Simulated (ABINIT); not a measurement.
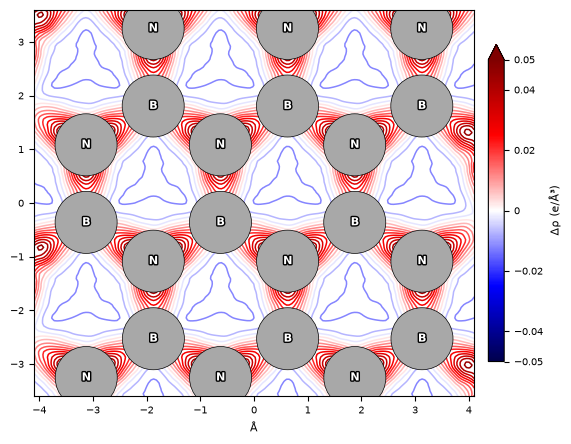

BN. Difference of the valence pseudo-densities of two functionals at the same geometry, on the (101) plane of the calculation cell: BLYP less LDA.

Space group Fmm2; a structure from a database of computed crystals, not necessarily the ambient phase.

Both computed with ABINIT (plane waves, PAW), on the same k-point mesh. Grey discs cover the atomic cores.

```
N B
1.0
     0.00000    3.49532    2.16609
     1.25163    0.00000    2.16609
     1.25163    3.49532    0.00000
N B
1 1
Direct
  0.66665 0.66665 0.33335
  0.00005 0.00005 0.99995
```

Where does the change of functional move the electrons?

Against LDA, BLYP gives more density around N (+0.007 e/Å³ on average at 0.8 Å from the nucleus) and a change of +0.032 e/Å³ at the midpoint of B–N.

Wall-clock times with 2 atoms in the input: LDA band structure, 2.8 min; BLYP band structure, 2.8 min. They ran on one thread of Arm Neoverse V1. Each time covers all that its run computed. The hosts were shared, so the times are rough.
